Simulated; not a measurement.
# Run report: C, geometry relaxation (part 2 of 2)

Continued. System: C (slab, 6 atoms in the cell). Method: DFT PBEsol, scalar-relativistic, plane waves, PAW, PAW set soft_1, no spin polarisation; cutoff 420 eV, 11×7×1 k-mesh, Gaussian smearing of 0.05 eV. The structure derives from an entry of the Crystallography Open Database. The input holds or restrains some coordinates.

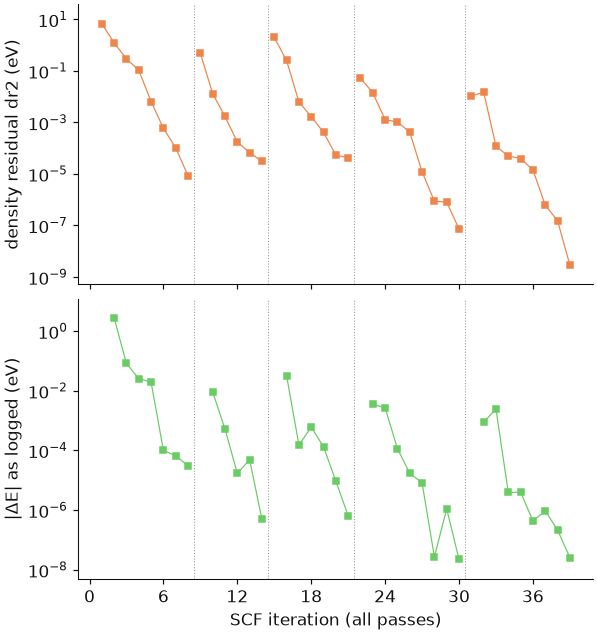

**Figure 1.** Convergence of the self-consistent field: density residual dr2 and size of the energy change against the SCF iteration. The dotted lines part the SCF passes of the relaxation: geometry steps, rejected trials and re-solves on a re-selected basis. The 5 passes take 6 to 9 iterations each, 39 in all.

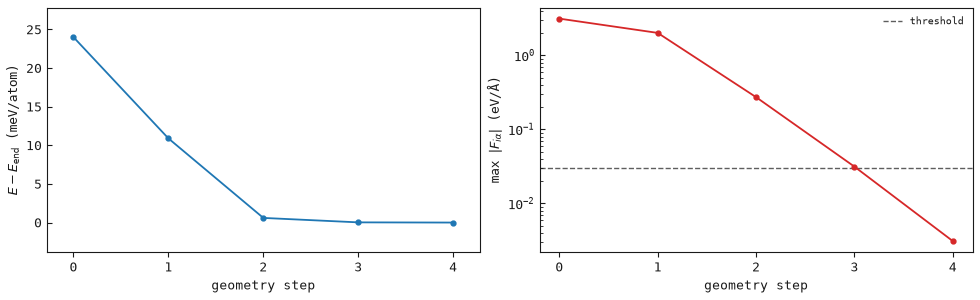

**Figure 2.** Progress of the restrained relaxation, step by step (the first geometry is step 0 here and step 1 in the log).

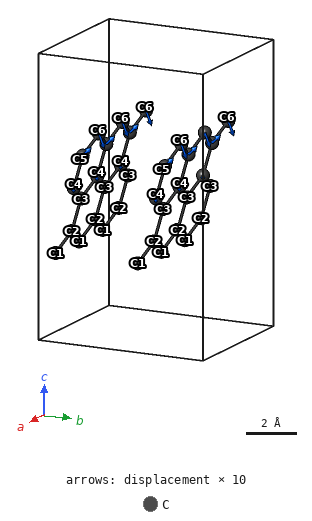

**Figure 3.** The starting structure with the displacements as blue arrows, magnified 10 times (ball-and-stick view of the 3 × 2 repeat of the cell, with the vacuum cut short, seen slightly off an axis). The atom that moves furthest is C6 (0.068 Å). The lattice vectors keep their values. Distances before and after: C4–C5 1.419 → 1.489 Å, C5–C6 1.419 → 1.372 Å, C3–C4 1.420 → 1.409 Å. Among the angles that change: C6–C5–C6 120.0° → 127.3°, C4–C5–C6 120.0° → 116.3°. Over 4 geometry steps the energy falls by 24.0 meV per atom. Largest force component left free by the constraints: 3.1 eV/Å at the start, 0.0031 eV/Å at the end. (Atoms are counted from 1 in the order of the input.)

```
WARN: The output density's exchange-correlation potential varies sharply where the density is thin. Do not read a vacuum level from v_tot or v_xc, or from such a field of the output density. On a cell that repeats whose density bears no net charge and no dipole along the vacuum's axis use v_es (v_loc + v_h of the components); under efield.dipole_correction with no amplitude use v_es + v_field, which holds any external_charges[].barrier, or the levels of the report's work_function block, which leave it out; under a non-zero efield.amplitude the vacuum is tilted and has no level; on a cell that repeats and bears such a dipole with no correction it is tilted too, and efield.dipole_correction with no amplitude gives each side of its ramp a level where efield: is served; in a cell that repeats whose density bears a net charge (total_charge, or a fill off its count) it is curved and has none; of a slab under crystal.periodic whose density bears no net charge use v_es, which has a level on each side, short of where the two are joined; of another it falls or rises all the way out and has none; of a slab beside external_charges read slab_vacuum_level instead, which it has where they leave it neutral. The grid or the basis barely resolves most such structure, and the values can differ between equally converged runs; as a rule a tighter scf.convergence.dr2_threshold does not remove it. Where the density itself ripples (under the LDA too) a higher basis.ecutwfc lessens it. The files hold the spikes' plane waves up to the density's cutoff. Files: v_tot_of_output_density and the like, and their columns of v_z.tsv (output.write_potential); v_xc_of_output_density and the like, and their columns of v_comp_z.tsv (output.write_potential_components). Measured: with its Gaussian average of σ = 0.25 Å subtracted twice, the exchange-correlation potential is over 0.1 eV at 32 of the grid points where the equally averaged density (valence and model cores) is under 1e-3 e/Å³, and 0.146 eV at the most among them, at an averaged density of 9.6e-4 e/Å³. The input density's (outcome.potential() and, of a run that writes arrays, v_tot and v_xc) is over 0.1 eV, so measured, at 33 points of its own thin density, 0.146 eV at the most. See output.write_potential in the manual, Limitations
SCF converged after 9 iterations
Free energy (F): -1473.404198 eV
Harris-Foulkes:  -1473.404198 eV  (|F-HF|=2.13e-8)
Internal energy: -1473.397004 eV  (E = F + TS)
E sigma→0 (E₀):  -1473.400601 eV
Entropy (-TS):   -0.007194 eV (-1.199 meV/atom)
Fermi energy:    -2.602176 eV
Dipole field:    D = 0.030796 V/Å  (p = 0.030159 e·Å, saw-weighted, corrected)
Work function:   Φ+ = 6.1961 eV   Φ− = 6.7743 eV
Levels:          The Fermi level and band energies are counted from a zero that moves with the ramp; work functions are not
--- Per-component energies (eV) ---
  E_band       = -254.052260
  E_kinetic    = 518.319622
  E_local      = -8932.971510  (includes V_loc(G=0)·N_el)
  E_nonlocal   = 143.989965
  E_hartree    = 4200.947287
  E_xc         = -274.500417
  E_vxc        = -338.810296  (∫ρ·V_xc dr)
  E_paw        = -576.219324  (= ΣΔE_a)
  E_vpaw       = -46.481851  (= ΣTr[D̂ρ^β])
  E_aug_tail   = 0.000086  (compensation charges beyond the density's cutoff)
  E_efield     = 0.000464  (sawtooth field / dipole correction)
  E_vefield    = 0.006507  (∫n·V_field dr)
  E_ewald      = 3446.910220
  E_core_change = 0.126603  (= ΣΔE_core)
  E_smearing   = -0.007194  (= −TS)
  E_closure    = 0.000000  (closes the sum)
  Σ components = -1473.404198   (vs F -1473.404198, Δ=0.00e0)
--- Forces (eV/Å), atoms counted from 1 ---
  atom   1  C     -0.00520853     0.53294071     1.95204748
  atom   2  C      0.00560598    -1.01506328    -3.52164187
  atom   3  C     -0.00024011     0.48146387     1.57301234
  atom   4  C     -0.00032924     0.00239341    -0.00310000
  atom   5  C     -0.00027044    -0.00309157     0.00047650
  atom   6  C      0.00044103     0.00134204    -0.00079732
  max |Σ_I F_I| component: 1.48e-5 eV/Å
--- Band table (eV; the first three rows and the last of 39) ---
  k-point 0: bands = ["-21.2888", "-19.5946", "-17.1590", "-12.7695", "-8.7291", "-8.6867", "-8.5406", "-7.3648", "-7.1986", "-5.7904", "-5.3813", "-2.9896", "-2.0032", "1.4354", "2.2369", "3.3067", "3.7544", "4.1902"]
  k-point 1: bands = ["-21.2659", "-19.5788", "-17.1518", "-12.7684", "-8.9612", "-8.6978", "-8.5406", "-7.3648", "-7.3447", "-5.7902", "-5.4248", "-2.9562", "-1.9568", "1.4639", "2.7047", "3.4995", "4.0015", "4.5509"]
  k-point 2: bands = ["-21.2133", "-19.5430", "-17.1360", "-12.7667", "-9.4284", "-8.6985", "-8.5406", "-7.6696", "-7.3648", "-5.7903", "-5.5575", "-2.8845", "-1.8653", "1.4404", "3.8039", "4.1116", "4.5021", "4.9378"]
  k-point 38: bands = ["-17.6957", "-16.5097", "-15.7952", "-14.6254", "-13.9914", "-12.6635", "-9.9954", "-9.2064", "-5.2484", "-4.1461", "-3.1239", "-2.8213", "-1.9060", "-1.4717", "-0.0991", "1.0188", "6.4503", "7.3625"]
--- Relaxed structure (5 steps of the walk, 5 accepted, 0 SCFs on fresh bases) ---
  F+E_penalty+E_count = -1473.40419757 eV   max|allowed force component| = 3.100e-3 eV/Å
  atoms:
    - { symbol: C, position: [0.7180109741999999, 0.12816602409999997, 0.3728645300999999] }
    - { symbol: C, position: [0.2051065145, 0.17944331589999998, 0.4091944571999999] }
    - { symbol: C, position: [0.17956971859999998, 0.2819706941, 0.48183503639999997] }
    - { symbol: C, position: [0.6668004150258885, 0.3331078548520813, 0.5170120321283683] }
    - { symbol: C, position: [0.6386423005833637, 0.4460785664544504, 0.5928860125369878] }
    - { symbol: C, position: [0.12681429294417568, 0.493578934348577, 0.6237956641038777] }
```

## Trajectory as extended XYZ (Å, eV, eV/Å), 5 frames, from step=1 to step=5
```
6
Lattice="2.4587 0.0000 0.0000 0.6147 3.8391 0.0000 0.0000 0.0000 18.7736" Properties=species:S:1:pos:R:3:forces:R:3 step=1 energy=-1473.26016
C     1.8441    0.4920    7.0000   -0.0045   0.5013   1.8338
C     0.6146    0.6889    7.6820    0.0041  -0.8618  -3.1384
C     0.6148    1.0825    9.0458   -0.0017   0.4488   1.5950
C     1.8439    1.2794    9.7278    0.0017  -0.4486  -1.5943
C     1.8442    1.6730   11.0915   -0.0040   0.8619   3.1385
C     0.6146    1.8699   11.7736    0.0045  -0.5014  -1.8360
6
Lattice="2.4587 0.0000 0.0000 0.6147 3.8391 0.0000 0.0000 0.0000 18.7736" Properties=species:S:1:pos:R:3:forces:R:3 step=2 energy=-1473.33881
C     1.8441    0.4920    7.0000   -0.0040   0.5197   1.8796
C     0.6146    0.6889    7.6820    0.0038  -0.9053  -3.2642
C     0.6148    1.0825    9.0458   -0.0030   0.4606   1.6569
C     1.8440    1.2770    9.7232    0.0030  -0.3010  -1.0371
C     1.8442    1.6743   11.1096   -0.0066   0.6137   2.0131
C     0.6148    1.8689   11.7581    0.0068  -0.3889  -1.2462
6
Lattice="2.4587 0.0000 0.0000 0.6147 3.8391 0.0000 0.0000 0.0000 18.7736" Properties=species:S:1:pos:R:3:forces:R:3 step=3 energy=-1473.40059
C     1.8441    0.4920    7.0000   -0.0050   0.5349   1.9359
C     0.6146    0.6889    7.6820    0.0056  -0.9860  -3.4940
C     0.6148    1.0825    9.0458    0.0016   0.4191   1.4550
C     1.8442    1.2723    9.7077    0.0000  -0.0720  -0.2728
C     1.8447    1.6738   11.1276    0.0141   0.0051   0.2630
C     0.6158    1.8300   11.7146   -0.0164   0.0986   0.1169
6
Lattice="2.4587 0.0000 0.0000 0.6147 3.8391 0.0000 0.0000 0.0000 18.7736" Properties=species:S:1:pos:R:3:forces:R:3 step=4 energy=-1473.40405
C     1.8441    0.4920    7.0000   -0.0051   0.5342   1.9481
C     0.6146    0.6889    7.6820    0.0055  -1.0044  -3.5234
C     0.6148    1.0825    9.0458   -0.0013   0.4671   1.5773
C     1.8442    1.2755    9.7070    0.0008   0.0075   0.0314
C     1.8444    1.6950   11.1368    0.0038  -0.0151  -0.0100
C     0.6152    1.8681   11.7205   -0.0037   0.0108  -0.0234
6
Lattice="2.4587 0.0000 0.0000 0.6147 3.8391 0.0000 0.0000 0.0000 18.7736" Properties=species:S:1:pos:R:3:forces:R:3 step=5 energy=-1473.40420
C     1.8441    0.4920    7.0000   -0.0052   0.5329   1.9520
C     0.6146    0.6889    7.6820    0.0056  -1.0151  -3.5216
C     0.6148    1.0825    9.0458   -0.0002   0.4815   1.5730
C     1.8442    1.2788    9.7062   -0.0003   0.0024  -0.0031
C     1.8444    1.7126   11.1306   -0.0003  -0.0031   0.0005
C     0.6152    1.8949   11.7109    0.0004   0.0013  -0.0008
```

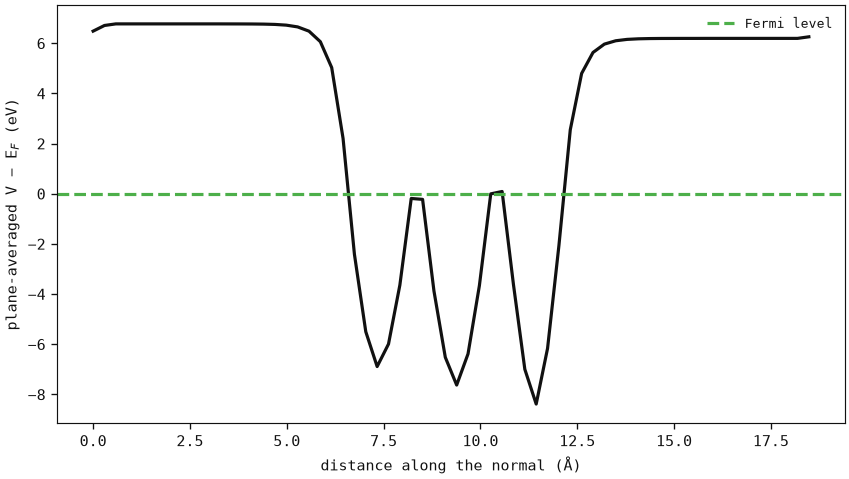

**Figure 4.** Plane average of the electrostatic potential energy of an electron across the cell, from the Fermi level. The vacuum level lies 6.20 eV above the Fermi level on the upper side and 6.77 eV on the lower.

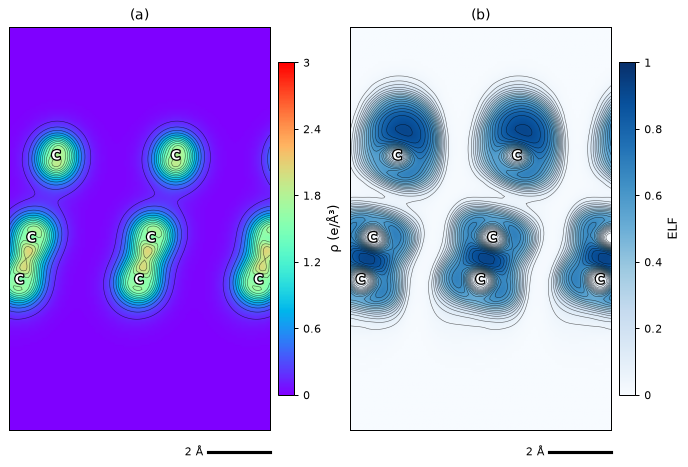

**Figure 5.** (a) valence electron density; (b) electron localisation function on the (100) plane of the calculation cell, a cut from vacuum to vacuum. C–C (1.42 Å): ρ is about 2 e/Å³ halfway, a local maximum along the line; the ELF peaks at about 0.90 between the atoms, as expected for localised, shared-pair bonding. The density dies away to nearly zero in the vacuum. The plotted fields are those of the smooth pseudo-waves, so they aren't physical inside the PAW spheres.

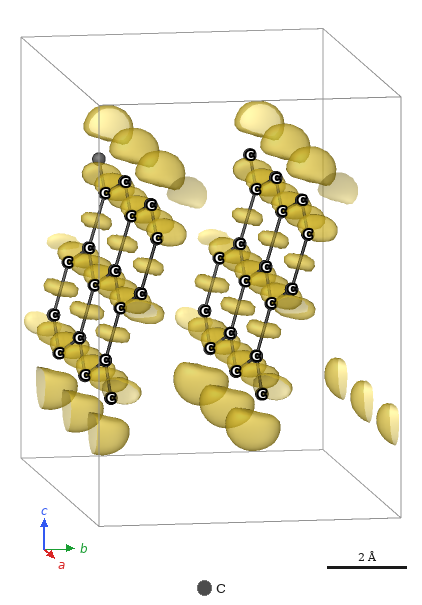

**Figure 6.** Isosurface of the ELF at 0.85 (yellow), seen slightly off an axis. Only the valence region is drawn (cores and ρ < 0.01 e/Å³ removed). Sticks mark near contacts. Values along some short contacts: C–C (1.42 Å): the ELF peaks at about 0.95 between the atoms, which marks localised, shared-pair bonding.

This output came from the following input.

## Input
```yaml
crystal:
  lattice:
    - [2.4586594054, 0.0, 0.0]
    - [0.6146780514, 3.8391258797, 0.0]
    - [0.0, 0.0, 18.7735744104]
  atoms:
    - { symbol: C, position: [0.7180109742, 0.1281660241, 0.3728645301] }
    - { symbol: C, position: [0.2051065145, 0.1794433159, 0.4091944572] }
    - { symbol: C, position: [0.1795697186, 0.2819706941, 0.4818350364] }
    - { symbol: C, position: [0.6666652589, 0.3332479859, 0.5181649636] }
    - { symbol: C, position: [0.6411284629, 0.4357753641, 0.5908055428] }
    - { symbol: C, position: [0.1282240032, 0.4870526559, 0.6271354699] }
basis:
  ecutwfc: 420
kpoints:
  mp_grid: { grid: [11, 7, 1] }
hamiltonian:
  xc: pbesol
  pseudopotentials: { kind: paw, paw: { folder: soft_1 } }
scf:
  occupations: { method: gaussian, width: 0.05 }
output:
  forces: true
  eigenvalues: true
  write_density: true
  write_potential: true
  elf: true
  volumetric_format: npy
relax:
  adjacent_minimum: "off"
  f_tol: 0.03
  max_steps: 50
  constraints: [{ sites: [0, 1, 2] }]
efield:
  axis: 3
  dipole_correction: true
  ramp_width: 0.04
```

Launched with:
```bash
dft run input.yaml --threads 2 --pin off --max-ram 6144MiB --backend cpu --events-out ev --progress --plain --runs-dir out
```

## Results in brief

| quantity | value |
| --- | --- |
| outcome | converged under the restraints of the input |
| electrons treated | 24 |
| free energy | −1473.4042 eV |
| work function, top face | 6.20 eV |
| work function, bottom face | 6.77 eV |
| Fermi energy | −2.602 eV |
| gap on the k-point mesh | none (metallic) |
| final volume | 177.21 Å³ |
| work function (upper face) | 6.20 eV |
| largest force (length of the vector) at the end, held atoms and coordinates included | 3.665 eV/Å |
| hardware | 2 threads of Intel Xeon (Granite Rapids), 32 GiB of memory available, shared host |
| wall time | 26 s (CPU time 51 s) |
| peak memory | 0.48 GiB |

## Remarks

Warnings of the run: the PAW datasets were made with another functional; the exchange-correlation potential is rough where the density is thin.
